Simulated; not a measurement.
# SiO2: energy landscapes, part 2 of 2

The task, for SiO2: compute the harmonic modes and trace the energy along mode 4.

DFT LDA, scalar-relativistic, plane waves, PAW. Earlier steps stand in the parts before.

**8. x = 0.050 Å**

input.yaml

```yaml
crystal:
  lattice:
    - [-2.4624993918, 2.4624993918, 3.6436694681]
    - [2.4624993918, -2.4624993918, 3.6436694681]
    - [2.4624993918, 2.4624993918, -3.6436694681]
  atoms:
    - { symbol: Si, position: [-6.21778e-05, -0.0012853668, -0.0013475446] }
    - { symbol: Si, position: [0.7511663671, 0.2505437111, 0.5017100782] }
    - { symbol: O, position: [0.9753611658, 0.6252081873, 0.8577023336] }
    - { symbol: O, position: [0.3746900473, 0.2264631444, 0.340533492] }
    - { symbol: O, position: [0.7839401209, 0.1323411678, 0.1591483082] }
    - { symbol: O, position: [0.8640703476, 0.0172894193, 0.6419794666] }
basis:
  ecutwfc: 420
kpoints:
  mp_grid: { grid: [8, 8, 8] }
hamiltonian:
  xc: lda
scf:
  occupations: { method: gaussian, width: 0.05 }
output:
  forces: true
  stress: true
  eigenvalues: true
```

Run with:

```sh
$ dft run input.yaml --threads 2 --pin off --max-ram 5120MiB --backend cpu --events-out ev --progress --plain --runs-dir out
```

Output (excerpt; [...] marks lines left out):

```text
Warning: RAYON_NUM_THREADS=2 ignored (pool sized by the plan → 2); use --threads N
[...]
Pseudopotentials: kind: paw
Pseudopotential: Si, paw, valence charge 4, recommended cutoff 420 eV (normal), Si.paw
Pseudopotential: O, paw, valence charge 6, recommended cutoff 420 eV (normal), O.paw
Functional definition: SPW92
[...]
Crystal: 6 atoms, lattice volume = 88.379 Å³
Basis set: ecut = 420 eV, 1737 PW (Γ)
Bands: 22, of which v1, the nominal top of the filled ones, is band 16 counted from 1 (15 counted from 0)
Symmetry: 1 space group operations
Space group: P1 (ITA 1), of the structure as read, at distance tolerance 4.5e-5 Å
k-points: 260 of 512 (time reversal used)
[...]
SCF iter   1: F=—  HF=-3445.399536 eV  |F-HF|=—  |Δ(HF+E_count)|=         —  Δρ=1.16e-2  dr2=1.06e-1  ethr=1.77e-3  ⟨swp⟩=6.8  Hψ=34464  notcnv=0  defer=23
[...]
SCF iter   7: F=-3445.369090 eV  HF=-3445.369090 eV  |F-HF|=2.39e-9  |Δ(HF+E_count)|=   1.38e-7  Δρ=2.22e-6  dr2=3.00e-9  ethr=3.13e-10  ⟨swp⟩=3.3  Hψ=23773  notcnv=0
[...]
SCF converged after 7 iterations
Free energy (F): -3445.369090 eV
[...]
E sigma→0 (E₀):  -3445.369090 eV
Fermi energy:    3.445705 eV
[...]
--- Forces (eV/Å), atoms counted from 1 ---
  atom   1  Si     0.01347432     0.00093746     0.00294083
  atom   2  Si    -0.00607396    -0.01270812    -0.01688811
  atom   3  O     -0.01935236    -0.03941688     0.03247821
  atom   4  O     -0.00118868     0.03228138    -0.04022624
  atom   5  O     -0.02195758    -0.01080211    -0.02549090
  atom   6  O      0.03510629     0.02969880     0.04718717
[...]
--- Stress (GPa, compression-positive) ---
       -0.115824      -0.015224      -0.805158
       -0.015224      -0.190607       0.539965
       -0.805158       0.539965      -0.186532
  P = ⅓ Tr σ = -0.1643 GPa (-1.643 kbar)
--- Band table (eV; the first three rows and the last of 260) ---
[... band rows left out ...]
[...]
```

Wall time 38 s (2 threads of Intel Xeon at 2.50GHz (Skylake/Cascade Lake), shared host); peak memory 0.66 GiB.

**9. Point x = 0.175 Å**

input.yaml

```yaml
crystal:
  lattice:
    - [-2.4624993918, 2.4624993918, 3.6436694681]
    - [2.4624993918, -2.4624993918, 3.6436694681]
    - [2.4624993918, 2.4624993918, -3.6436694681]
  atoms:
    - { symbol: Si, position: [-0.0002176222, -0.0044987839, -0.0047164061] }
    - { symbol: Si, position: [0.7540822848, 0.251902989, 0.5059852738] }
    - { symbol: O, position: [0.9780715485, 0.6257286556, 0.8787656359] }
    - { symbol: O, position: [0.3739151655, 0.2319284738, 0.3186746903] }
    - { symbol: O, position: [0.8044829549, 0.1506940873, 0.1802116105] }
    - { symbol: O, position: [0.8367462166, -0.0037945006, 0.6201206649] }
basis:
  ecutwfc: 420
kpoints:
  mp_grid: { grid: [8, 8, 8] }
hamiltonian:
  xc: lda
scf:
  occupations: { method: gaussian, width: 0.05 }
output:
  forces: true
  stress: true
  eigenvalues: true
```

Run with:

```sh
$ dft run input.yaml --threads 2 --pin off --max-ram 5120MiB --backend cpu --events-out ev --progress --plain --runs-dir out
```

Output (excerpt; [...] marks lines left out):

```text
[...]
SCF converged after 7 iterations
Free energy (F): -3445.310728 eV
[...]
E sigma→0 (E₀):  -3445.310728 eV
Fermi energy:    3.498161 eV
[...]
--- Forces (eV/Å), atoms counted from 1 ---
  atom   1  Si     0.07172011     0.00278377     0.03448877
  atom   2  Si    -0.03415806    -0.08881620    -0.19363326
  atom   3  O     -0.07493994    -0.26898280     0.15690657
  atom   4  O     -0.14200973     0.15630978    -0.15679167
  atom   5  O     -0.10431816     0.06882939    -0.07563945
  atom   6  O      0.28370528     0.12987951     0.23466592
[...]
--- Stress (GPa, compression-positive) ---
       -1.527235      -0.198517      -2.808677
       -0.198517      -2.408137       1.852513
       -2.808678       1.852513      -1.932779
  P = ⅓ Tr σ = -1.9561 GPa (-19.561 kbar)
--- Band table (eV; the first three rows and the last of 260) ---
  k-point 0: bands = ["-18.3813", "-16.2580", "-16.2115", "-16.1144", "-8.5920", "-4.9702", "-4.9201", "-4.6543", "-1.9706", "-1.5596", "-1.0297", "-1.0006", "-0.9086", "-0.3698", "0.5241", "0.7384", "6.2365", "9.2973", "10.9644", "11.0332", "11.2531"]
[...]
```

Run time: 36 s. Hardware: 2 threads of Intel Xeon at 2.50GHz (Skylake/Cascade Lake), shared host; peak memory 0.66 GiB.

**10. x = 0.125 Å**

input.yaml

```yaml
crystal:
  lattice:
    - [-2.4624993918, 2.4624993918, 3.6436694681]
    - [2.4624993918, -2.4624993918, 3.6436694681]
    - [2.4624993918, 2.4624993918, -3.6436694681]
  atoms:
    - { symbol: Si, position: [-0.0001554445, -0.0032134171, -0.0033688615] }
    - { symbol: Si, position: [0.7529159177, 0.2513592778, 0.5042751955] }
    - { symbol: O, position: [0.9769873954, 0.6255204683, 0.870340315] }
    - { symbol: O, position: [0.3742251182, 0.229742342, 0.327418211] }
    - { symbol: O, position: [0.7962658213, 0.1433529195, 0.1717862896] }
    - { symbol: O, position: [0.847675869, 0.0046390674, 0.6288641856] }
basis:
  ecutwfc: 420
kpoints:
  mp_grid: { grid: [8, 8, 8] }
hamiltonian:
  xc: lda
scf:
  occupations: { method: gaussian, width: 0.05 }
output:
  forces: true
  stress: true
  eigenvalues: true
  write_density: true
  write_potential: true
  elf: true
  volumetric_format: npy
```

Run with:

```sh
$ dft run input.yaml --threads 2 --pin off --max-ram 5120MiB --backend cpu --events-out ev --progress --plain --runs-dir out
```

Output (excerpt; [...] marks lines left out):

```text
[...]
SCF converged after 7 iterations
Free energy (F): -3445.343455 eV
[...]
E sigma→0 (E₀):  -3445.343455 eV
Fermi energy:    3.471140 eV
[...]
--- Forces (eV/Å), atoms counted from 1 ---
  atom   1  Si     0.04193694     0.00217377     0.01804024
  atom   2  Si    -0.01957144    -0.04689456    -0.10239027
  atom   3  O     -0.04968748    -0.15426805     0.09878020
  atom   4  O     -0.06433311     0.09670206    -0.10293293
  atom   5  O     -0.06535039     0.02046407    -0.05614804
  atom   6  O      0.15699631     0.08183350     0.14464644
[...]
--- Stress (GPa, compression-positive) ---
       -0.781223      -0.098137      -2.010426
       -0.098137      -1.240508       1.337617
       -2.010426       1.337617      -1.010720
  P = ⅓ Tr σ = -1.0108 GPa (-10.108 kbar)
--- Band table (eV; the first three rows and the last of 260) ---
  k-point 0: bands = ["-18.4139", "-16.2636", "-16.2363", "-16.1527", "-8.6393", "-4.9901", "-4.9639", "-4.6926", "-1.9989", "-1.5737", "-1.0460", "-1.0277", "-0.9493", "-0.2753", "0.5400", "0.6609", "6.2785", "9.2475", "11.0680", "11.0936", "11.2302", "12.0988"]
[...]
```

It took 58 s on 2 threads of Intel Xeon at 2.50GHz (Skylake/Cascade Lake), shared host; peak memory 0.67 GiB.

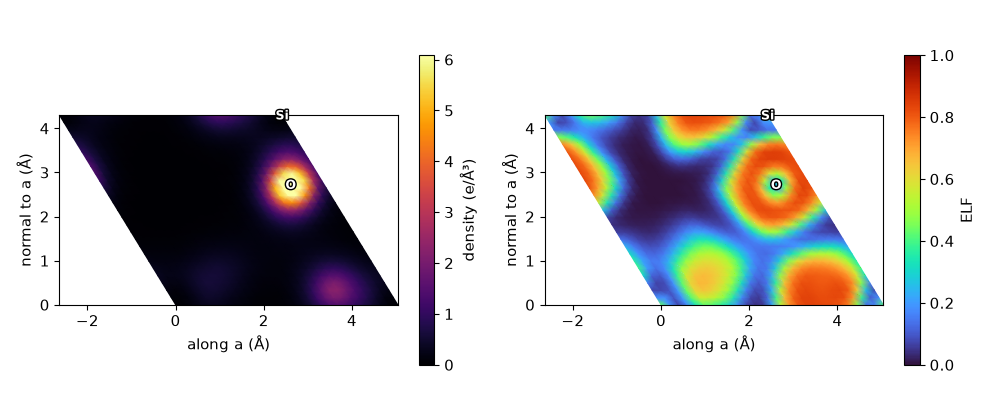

Density (left) and ELF (right) in a lattice plane of the grid's cell (edges 5.04 and 5.04 Å, at 0.005 of the third edge), which holds Si and O. Only atoms in the plane are labelled; the density scale stops at 6.09 e/Å³. Both are smooth fields of the valence electrons: close to the nuclei they are not physical.

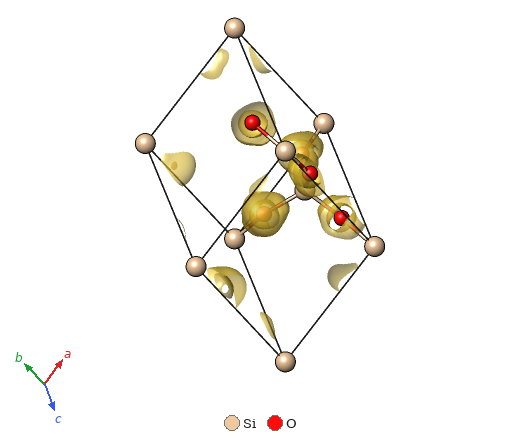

Surface of ELF = 0.80, drawn in one cell.

The highest ELF values outside the cores: 0.86 beside O, off the lines to its neighbours, 0.6 Å from O; 0.86 in the shell around O, 0.6 Å from O; 0.86 on the O–Si line, 0.7 Å from O.

**11. All points together**

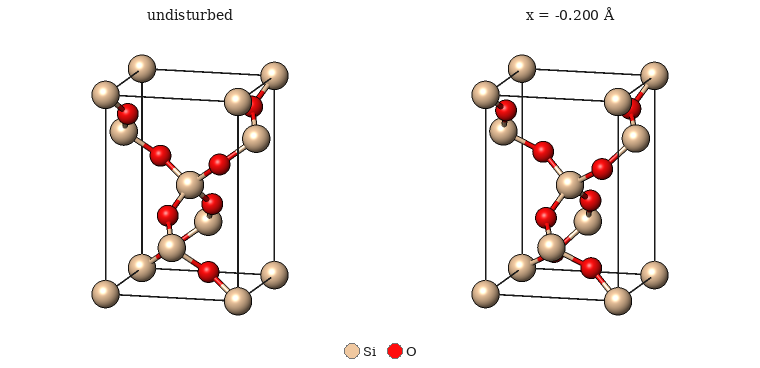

The undisturbed cell and the costliest point of the scan, at one scale, with neighbouring cells.

The scan, with free energies counted from the undisturbed cell:

| x (Å) | ΔE (meV/cell) | force along the mode (eV/Å) | pressure (GPa) | gap on the mesh (eV) |
| --- | --- | --- | --- | --- |
| -0.200 | 85.2 | 0.979 | -2.5 | 5.40 |
| -0.100 | 18.9 | 0.394 | -0.7 | 5.67 |
| 0.000 | 0.0 | 0.000 | 0.0 | 5.76 |
| 0.050 | 4.6 | -0.184 | -0.2 | 5.74 |
| 0.125 | 30.2 | -0.515 | -1.0 | 5.61 |
| 0.150 | 44.7 | -0.652 | -1.4 | 5.55 |
| 0.175 | 62.9 | -0.805 | -2.0 | 5.48 |

Not run, since symmetry makes them alike: 0.200 repeats -0.200, -0.150 repeats 0.150, 0.100 repeats -0.100, -0.050 repeats 0.050. Energy, pressure and gap are the same there.

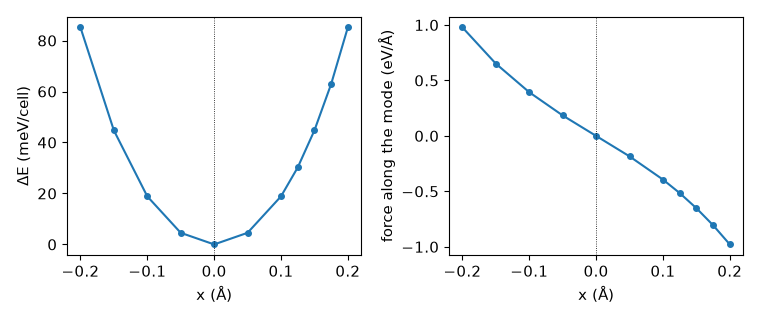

ΔE and force along the mode along the scan; points alike by symmetry are filled in.

**12. What came out**

The summary covers parts 1 to 2.

| quantity | value |
| --- | --- |
| modes | 18 from 0 to 1120 cm⁻¹ |
| harmonic wavenumber of the mode (freezing in a mode) | 135 cm⁻¹ |
| the same from the force at an amplitude of 0.050 Å (freezing in a mode) | 138 cm⁻¹ |

What this shows: Normal modes: no mode of this cell is imaginary beyond 10 cm⁻¹; other wave vectors were not probed. Freezing in a mode: the force at the smallest amplitude gives 138 cm⁻¹ against 135 cm⁻¹ from the phonon run, so the curve is close to a parabola there. No sampled point lies below the undisturbed cell. The gap on the mesh stays between 5.40 and 5.76 eV.
